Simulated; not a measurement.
# Single-point calculation of Cu32HO3 (part 2 of 2)

Cu32HO3 (defect cell, 36 atoms in the cell); DFT PBE, scalar-relativistic, plane waves, PAW, spin-polarised; cutoff 420 eV, 2×2×2 k-mesh, Gaussian smearing of 0.05 eV, collinear spins. The structure derives from a Materials Project entry.

**Output, continued**
```
--- Forces (eV/Å), atoms counted from 1 ---
  atom   1  Cu     0.00047651     0.00125847    -0.00103033
  atom   2  Cu     0.00024181     0.00117597     0.00027281
  atom   3  Cu     0.00022632     0.00202000     0.00019147
  atom   4  Cu     0.00042375     0.00166251     0.00044414
  atom   5  Cu    -0.00033073    -0.00232303     0.00046966
  atom   6  Cu    -0.00010003    -0.00172863    -0.00054539
  atom   7  Cu    -0.00044489    -0.00099232     0.00055134
  atom   8  Cu     0.00020857    -0.00133997    -0.00025418
  atom   9  Cu     0.00042773    -0.00026373     0.00002861
  atom  10  Cu    -0.00355462     0.00258916    -0.00002585
  atom  11  Cu     0.00006961     0.00498285     0.00025216
  atom  12  Cu    -0.00133988     0.00157034     0.00009902
  atom  13  Cu    -0.00081016    -0.00440470    -0.00016746
  atom  14  Cu     0.00186673    -0.00202005     0.00017133
  atom  15  Cu     0.00076006     0.00076813     0.00038394
  atom  16  Cu     0.00389687    -0.00339792    -0.00004700
  atom  17  Cu     0.00042083    -0.00057362    -0.00147113
  atom  18  Cu     0.00063996     0.00033096     0.00046996
  atom  19  Cu     0.00059439    -0.00026753    -0.00016367
  atom  20  Cu     0.00057561    -0.00041215     0.00272565
  atom  21  Cu     0.00097947    -0.00076448     0.00047277
  atom  22  Cu     0.00146254     0.00034637     0.00054586
  atom  23  Cu     0.00133618    -0.00007982    -0.00039756
  atom  24  Cu    -0.00043799    -0.00077486    -0.00257647
  atom  25  Cu    -0.00135339     0.00117391     0.00102307
  atom  26  Cu    -0.00118859    -0.00103514     0.00064789
  atom  27  Cu    -0.00139776     0.00061996    -0.00168519
  atom  28  Cu    -0.00027139     0.00037998    -0.00119162
  atom  29  Cu    -0.00180217     0.00117960    -0.00118319
  atom  30  Cu    -0.00120870     0.00033201     0.00033939
  atom  31  Cu    -0.00075753     0.00065016     0.00118253
  atom  32  Cu    -0.00006330     0.00058425     0.00159326
  atom  33  H     -0.00113878    -0.00006239    -0.00022163
  atom  34  O     -0.00087182     0.00094981    -0.00052854
  atom  35  O      0.00104577    -0.00041429    -0.00006684
  atom  36  O      0.00142014    -0.00171932    -0.00030878
  max |Σ_I F_I| component: 1.11e-6 eV/Å
--- Band table (eV; the first three rows and the last of 16) ---
  k-point 0 ↑: bands = ["-97.3385", "-97.3385", "-97.3070", "-97.3065", "-97.2980", "-97.2978", "-97.2402", "-97.2396", "-97.2386", "-97.2380", ... 168 levels left out ..., "11.6721", "11.6750", "11.7089", "11.7412", "11.7572", "11.7626", "11.7666", "11.7814", "11.8116", "11.8125", "11.8532", "11.8716", "11.8848", "11.9199", "11.9205", "11.9440", "11.9722", "12.0200", "12.0217", "12.0736", "12.0757", "12.1165", "12.1565", "12.1981", "12.1986", "12.2197", "12.2288", "12.2365", "12.2527",
      "12.2555", "12.2622", "12.2872", "12.2951", "12.3039", "12.3047", "12.3351", "12.3450", "12.3465", "12.4505", "12.4539", "12.4691", "12.4787", "12.4983", "12.5246", "12.5814", "12.5825", "12.5844", "12.6321", "12.6336", "12.6575", "12.6655", "12.6766", "12.7203", "12.7244", "12.7426", "12.7556", "12.7759", "12.7874", "12.8130", "12.8235", "12.8697", "12.8773", "12.8848", "12.9000", "12.9121", "12.9540", "12.9563", "12.9588", "12.9803",
      "12.9827", "13.0563", "13.0700", "13.0802", "13.1157", "13.1275", "13.1296", "13.1579", "13.1722", "13.1946", "13.2289", "13.2461", "13.2485", "13.2492", "13.2851", "13.2998", "13.3051", "13.3053", "13.3273", "13.3444", "13.3506", "13.3863", "13.4059", "13.4163", "13.4361", "13.4436", "13.4523", "13.4547", "13.4775", "13.4895", "13.5011", "13.5100", "13.5108", "13.5144", "13.5165", "13.5203", "13.5547", "13.5681", "13.5714", "13.5818",
      "13.5837", "13.5898", "13.5902", "13.6072", "13.6155", "13.6321", "13.6458", "13.6686", "13.6825", "13.6833", "13.6987", "13.7095", "13.7590", "13.8147", "13.8215", "13.9427", "13.9767", "14.0272", "14.1563", "14.1764", "14.2278", "14.3548", "14.4126", "14.6229", "14.8043", "14.9494", "14.9852", "15.3042", "15.4448", "15.6774", "15.8995", "16.4029", "16.7766", "17.3753", "17.5975", "18.2640", "18.2723", "18.3891", "18.4460", "18.8362",
      "18.9824", "19.0801", "19.2552", "19.2831", "19.2887", "19.4544", "19.5535", "19.8636", "20.1195", "20.2854", "20.4154", "20.6282", "20.6401", "20.8458", "21.1642", "21.1924", "21.3608", "21.3725", "21.3895", "21.4608", "21.6955", "21.8104", "22.1739", "22.3839", "22.4637", "22.5035", "22.7594", "23.0505", "23.3611", "23.5508", "24.0432", "24.0847", "24.3389", "24.7519", "25.1111", "25.3499", "26.6367", "26.7057", "26.7363", "26.8736",
      "26.9545", "27.0201", "27.0225", "27.1043", "27.3479", "27.3538", "27.5683", "27.5843", "27.6047", "27.8200", "27.8380"]
  k-point 1 ↑: bands = ["-97.3386", "-97.3385", "-97.3070", "-97.3065", "-97.2980", "-97.2978", "-97.2402", "-97.2396", "-97.2386", "-97.2380", ... 168 levels left out ..., "11.6505", "11.6520", "11.6708", "11.6884", "11.7026", "11.7386", "11.7674", "11.7754", "11.8230", "11.8253", "11.8597", "11.8986", "11.9454", "11.9770", "11.9896", "12.0060", "12.0470", "12.0625", "12.0960", "12.1025", "12.1145", "12.1464", "12.1538", "12.1966", "12.2005", "12.2298", "12.2549", "12.2967", "12.3069",
      "12.3149", "12.3277", "12.3478", "12.3698", "12.3705", "12.3741", "12.4223", "12.4233", "12.4370", "12.4383", "12.4407", "12.4534", "12.4562", "12.4727", "12.4755", "12.4933", "12.5160", "12.5262", "12.5476", "12.6055", "12.6114", "12.6271", "12.6312", "12.6648", "12.6722", "12.6918", "12.7009", "12.7134", "12.7259", "12.7591", "12.7600", "12.7974", "12.8325", "12.8735", "12.8799", "12.9026", "12.9291", "12.9591", "12.9628", "12.9890",
      "12.9946", "13.0180", "13.0250", "13.0703", "13.0808", "13.1132", "13.1193", "13.1198", "13.1294", "13.1679", "13.1705", "13.1968", "13.2084", "13.2116", "13.2164", "13.2473", "13.2673", "13.2711", "13.2988", "13.3050", "13.3087", "13.3120", "13.3362", "13.3379", "13.3455", "13.3580", "13.3928", "13.4109", "13.4388", "13.4564", "13.4630", "13.4955", "13.5019", "13.5363", "13.5413", "13.5415", "13.5454", "13.5561", "13.5716", "13.5864",
      "13.6045", "13.6282", "13.6440", "13.6485", "13.6600", "13.6720", "13.6847", "13.6879", "13.7205", "13.7207", "13.7247", "13.7471", "13.8580", "13.8732", "13.9092", "13.9500", "13.9724", "13.9731", "14.1279", "14.2496", "14.2801", "14.6711", "14.7617", "14.8455", "15.0128", "15.0185", "15.2865", "15.5117", "15.9424", "16.0021", "16.0151", "16.3345", "16.3502", "16.6810", "16.7131", "16.7465", "16.8552", "17.3407", "17.4916", "17.6667",
      "18.1479", "18.1588", "19.1298", "19.4919", "19.8392", "20.1874", "20.4927", "20.6265", "21.0041", "21.4180", "21.4627", "21.4651", "21.5000", "21.6641", "21.7165", "21.7316", "22.0511", "22.0552", "22.3348", "22.3898", "22.5302", "22.5751", "22.5884", "22.7206", "22.8132", "22.8700", "23.0900", "23.4530", "23.9696", "24.1844", "24.3178", "24.5377", "24.6186", "24.6438", "24.8002", "24.9464", "25.0656", "25.0830", "25.2386", "25.3822",
      "25.5118", "25.6165", "25.7856", "25.8094", "26.0774", "26.1100", "26.1448", "26.1617", "26.6577", "26.8548", "26.8555"]
  k-point 2 ↑: bands = ["-97.3386", "-97.3385", "-97.3070", "-97.3065", "-97.2980", "-97.2978", "-97.2402", "-97.2396", "-97.2386", "-97.2380", ... 168 levels left out ..., "11.6739", "11.6936", "11.7410", "11.7731", "11.7840", "11.8065", "11.8357", "11.8391", "11.8784", "11.8846", "11.9144", "11.9153", "11.9463", "11.9604", "11.9742", "11.9774", "12.0071", "12.0244", "12.0709", "12.0984", "12.1309", "12.1714", "12.1715", "12.1965", "12.2079", "12.2241", "12.2343", "12.2634", "12.2937",
      "12.3315", "12.3570", "12.3597", "12.3723", "12.3855", "12.3924", "12.4193", "12.4447", "12.4638", "12.4642", "12.4957", "12.5075", "12.5116", "12.5409", "12.5413", "12.5480", "12.5589", "12.5814", "12.5973", "12.6028", "12.6103", "12.6187", "12.6388", "12.6487", "12.6670", "12.6826", "12.6949", "12.7010", "12.7235", "12.7321", "12.7414", "12.7607", "12.7705", "12.7825", "12.8120", "12.8300", "12.8428", "12.8684", "12.9000", "12.9082",
      "12.9560", "12.9747", "12.9863", "12.9870", "13.0114", "13.0818", "13.0821", "13.1143", "13.1706", "13.1735", "13.1911", "13.2337", "13.2564", "13.2584", "13.2872", "13.2900", "13.3096", "13.3106", "13.3383", "13.3569", "13.3574", "13.3614", "13.4075", "13.4102", "13.4248", "13.4311", "13.4542", "13.4622", "13.4700", "13.4788", "13.4805", "13.4839", "13.4926", "13.5079", "13.5229", "13.5265", "13.5421", "13.5422", "13.5503", "13.5733",
      "13.5837", "13.5931", "13.6007", "13.6072", "13.6233", "13.6254", "13.6402", "13.6426", "13.6545", "13.6591", "13.6895", "13.7512", "13.7976", "13.8408", "13.9371", "13.9754", "13.9798", "14.0331", "14.1764", "14.3047", "14.3486", "14.5060", "14.6044", "14.6080", "14.6734", "14.9328", "15.1153", "15.5288", "15.9787", "16.0863", "16.1426", "16.3717", "16.3819", "16.5752", "16.9922", "17.2473", "17.5986", "17.9207", "18.0311", "18.2166",
      "18.3559", "18.5637", "18.7085", "19.2028", "19.5200", "19.5336", "19.6869", "20.0838", "20.2546", "20.5575", "20.7218", "20.8963", "21.0110", "21.1918", "21.2281", "21.6703", "21.7501", "22.1854", "22.3811", "22.5328", "22.7084", "22.7841", "22.8199", "23.0662", "23.2131", "23.2999", "23.4720", "23.7179", "23.8758", "23.9429", "24.2478", "24.3193", "24.6522", "24.7192", "25.0919", "25.2021", "25.3132", "25.3422", "25.5679", "25.7680",
      "25.7815", "26.1265", "26.1391", "26.2932", "26.4014", "26.7041", "26.7122", "26.9061", "27.0044", "27.4224", "27.5038"]
  k-point 7 ↓: bands = ["-97.3386", "-97.3385", "-97.3070", "-97.3065", "-97.2980", "-97.2978", "-97.2402", "-97.2396", "-97.2386", "-97.2380", ... 168 levels left out ..., "11.7409", "11.7595", "11.7765", "11.7768", "11.7869", "11.7962", "11.8281", "11.8553", "11.8680", "11.8996", "11.9137", "11.9142", "11.9359", "11.9473", "11.9855", "12.0105", "12.0339", "12.0418", "12.0822", "12.0953", "12.1057", "12.1222", "12.1543", "12.1896", "12.2048", "12.2052", "12.2333", "12.2336", "12.2512",
      "12.2858", "12.2868", "12.2957", "12.2987", "12.3440", "12.3563", "12.3726", "12.3735", "12.3931", "12.3947", "12.4123", "12.4787", "12.4971", "12.5354", "12.5488", "12.5608", "12.5708", "12.5995", "12.6114", "12.6136", "12.6227", "12.6454", "12.6501", "12.6728", "12.6806", "12.6861", "12.6880", "12.7066", "12.7261", "12.7344", "12.7589", "12.7727", "12.8111", "12.8160", "12.8262", "12.8316", "12.8469", "12.8740", "12.9027", "12.9047",
      "12.9088", "12.9345", "12.9388", "12.9819", "12.9882", "13.0047", "13.0253", "13.0612", "13.1014", "13.1025", "13.1473", "13.1497", "13.2286", "13.2465", "13.2940", "13.2965", "13.3213", "13.3218", "13.3309", "13.3641", "13.3911", "13.3962", "13.4148", "13.4208", "13.4425", "13.4595", "13.4659", "13.4733", "13.4860", "13.5079", "13.5363", "13.5404", "13.5450", "13.5532", "13.5718", "13.5843", "13.5863", "13.6021", "13.6068", "13.6317",
      "13.6350", "13.6400", "13.6536", "13.6537", "13.6751", "13.6930", "13.7085", "13.7088", "13.7347", "13.7354", "13.7643", "13.8172", "13.8280", "13.8616", "13.9227", "13.9332", "14.0704", "14.0931", "14.1473", "14.1509", "14.1598", "14.1721", "14.2298", "14.5658", "15.0630", "15.1781", "15.4690", "15.5655", "15.8659", "15.8830", "16.3672", "16.3846", "16.5139", "16.6898", "16.8778", "17.2655", "17.4866", "17.5151", "17.8011", "18.0426",
      "18.0860", "18.3075", "18.4718", "18.6651", "18.7345", "19.2502", "19.3221", "19.6902", "20.1503", "20.2950", "20.5291", "20.5515", "20.8747", "22.1720", "22.3030", "22.5456", "22.8765", "22.8811", "23.0288", "23.0609", "23.1598", "23.2055", "23.3142", "23.3144", "23.5823", "23.6579", "23.8958", "23.9961", "24.0499", "24.1342", "24.1489", "24.2405", "24.6621", "24.6815", "24.8319", "24.8745", "25.2778", "25.5395", "25.6041", "25.7492",
      "26.0490", "26.0571", "26.1530", "26.2582", "26.3437", "26.4567", "26.6759", "26.7384", "26.9079", "27.3373", "27.4101"]
--- Löwdin populations: 36 sites ---
  site symbol       q [e]    m [muB]
     0     Cu     18.8189    -0.0000
     1     Cu     18.8188    -0.0000
     2     Cu     18.8172    -0.0000
     3     Cu     18.8172    -0.0000
     4     Cu     18.8172    -0.0000
     5     Cu     18.8172    -0.0000
     6     Cu     18.8187    -0.0000
     7     Cu     18.8187    -0.0000
     8     Cu     18.7724    -0.0000
     9     Cu     18.6868     0.0000
    10     Cu     18.6565     0.0000
    11     Cu     18.6778    -0.0000
    12     Cu     18.6563     0.0000
    13     Cu     18.6778    -0.0000
    14     Cu     18.7725    -0.0000
    15     Cu     18.6869     0.0000
    16     Cu     18.8004    -0.0000
    17     Cu     18.6961    -0.0000
    18     Cu     18.7046    -0.0000
    19     Cu     18.7045    -0.0000
    20     Cu     18.8005    -0.0000
    21     Cu     18.6962    -0.0000
    22     Cu     18.7046    -0.0000
    23     Cu     18.7046    -0.0000
    24     Cu     18.8001    -0.0000
    25     Cu     18.6958    -0.0000
    26     Cu     18.7050    -0.0000
    27     Cu     18.7050    -0.0000
    28     Cu     18.8001    -0.0000
    29     Cu     18.6958    -0.0000
    30     Cu     18.7050    -0.0000
    31     Cu     18.7050    -0.0000
    32      H      1.3277    -0.0000
    33      O      7.0443     0.0000
    34      O      7.0489    -0.0000
    35      O      7.0482    -0.0000
  spilling = 0.007618 (of n_electrons = 627.000000)
--- Bader charges: 36 sites ---
  site symbol  charge [e]  shift [e]    m [muB]
     0     Cu      0.0077     0.0003     0.0000
     1     Cu      0.0077     0.0003     0.0000
     2     Cu      0.0083     0.0002     0.0000
     3     Cu      0.0083     0.0002     0.0000
     4     Cu      0.0083     0.0002     0.0000
     5     Cu      0.0083     0.0002     0.0000
     6     Cu      0.0077     0.0003     0.0000
     7     Cu      0.0077     0.0003     0.0000
     8     Cu      0.0434     0.0004     0.0000
     9     Cu      0.1830     0.0015     0.0000
    10     Cu      0.2038     0.0016     0.0000
    11     Cu      0.1863     0.0017     0.0000
    12     Cu      0.2041     0.0016     0.0000
    13     Cu      0.1864     0.0017     0.0000
    14     Cu      0.0432     0.0004     0.0000
    15     Cu      0.1828     0.0015     0.0000
    16     Cu      0.0535     0.0008     0.0000
    17     Cu      0.1699     0.0007     0.0000
    18     Cu      0.1733     0.0007     0.0000
    19     Cu      0.1679     0.0008     0.0000
    20     Cu      0.0534     0.0008     0.0000
    21     Cu      0.1698     0.0007     0.0000
    22     Cu      0.1733     0.0007     0.0000
    23     Cu      0.1678     0.0008     0.0000
    24     Cu      0.0536     0.0008     0.0000
    25     Cu      0.1702     0.0007     0.0000
    26     Cu      0.1728     0.0007     0.0000
    27     Cu      0.1675     0.0008     0.0000
    28     Cu      0.0536     0.0008     0.0000
    29     Cu      0.1703     0.0007     0.0000
    30     Cu      0.1728     0.0007     0.0000
    31     Cu      0.1675     0.0008     0.0000
    32      H     -0.2648     0.0033     0.0000
    33      O     -1.0933     0.0048     0.0000
    34      O     -1.0986     0.0054     0.0000
    35      O     -1.0977     0.0056     0.0000
  estimated error of the sums over rays = 6.4e-4 e
```

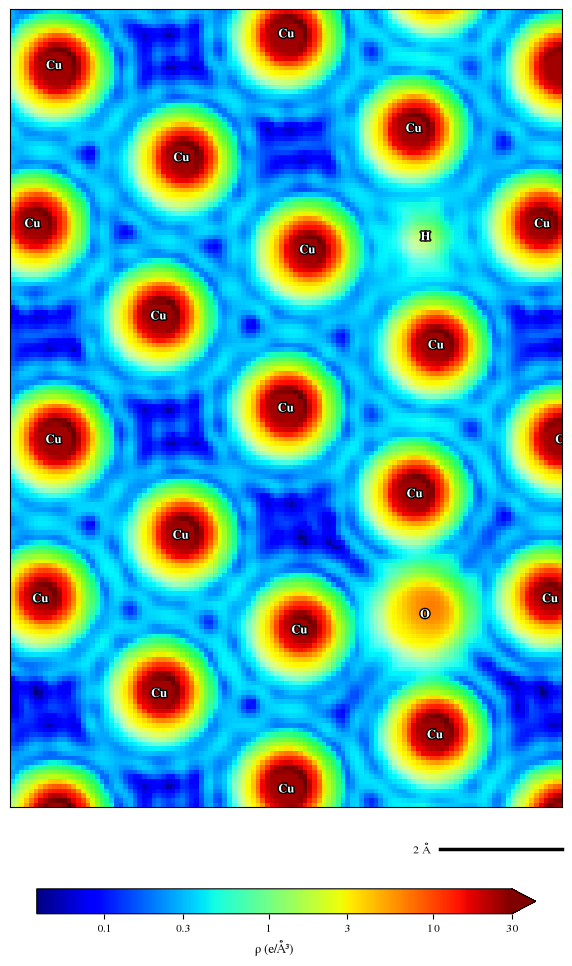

Figure 1. Valence pseudo-density on the (110) plane of the calculation cell. The section cuts through Cu, H and O sites. Cu–H (1.79 Å): ρ at the midpoint is about 0.7 e/Å³, with its minimum of 0.32 e/Å³ about 1.1 Å from Cu. Cu–H (1.94 Å): ρ is about 0.34 e/Å³ halfway. Cu–O (1.98 Å): ρ at the midpoint is about 0.53 e/Å³. Cu–O (2.08 Å): the density is about 0.45 e/Å³ at the midpoint. Away from the nuclei the density in this plane falls to 0.04 e/Å³ at its lowest. In a PAW calculation such maps are meaningful between the atoms, not at the nuclei.

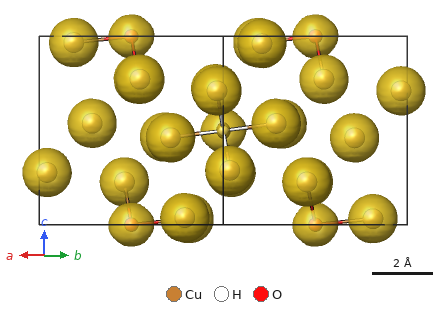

Figure 2. Isosurface of the valence charge density (pseudo) at 1 e/Å³ (yellow), seen along [110]. Sticks mark near contacts. The outline is the calculation cell. At this value the density breaks into separate islands; it holds about 85 % of the electrons treated as valence (semicore included). It is pinched off along the Cu–H (1.79 Å), Cu–O (1.94 Å), Cu–Cu (2.35 Å) and Cu–H (1.94 Å) contacts. On the grid the lowest density along these lines, outside the cores, is 0.32 e/Å³ (Cu–H, 1.79 Å), 0.59 e/Å³ (Cu–O, 1.94 Å), 0.43 e/Å³ (Cu–Cu, 2.35 Å) and 0.25 e/Å³ (Cu–H, 1.94 Å).

A run of the calculation behind this (36 atoms in its input) needed 4.1 min of wall time on 4 threads of Arm Neoverse V2, with a peak memory of 4.1 GiB. Launch command: `dft run input.yaml --threads 4 --pin off --max-ram 10240MiB --backend cpu --events-out ev --progress --plain --runs-dir out`. The host was shared, and the program was a development build.
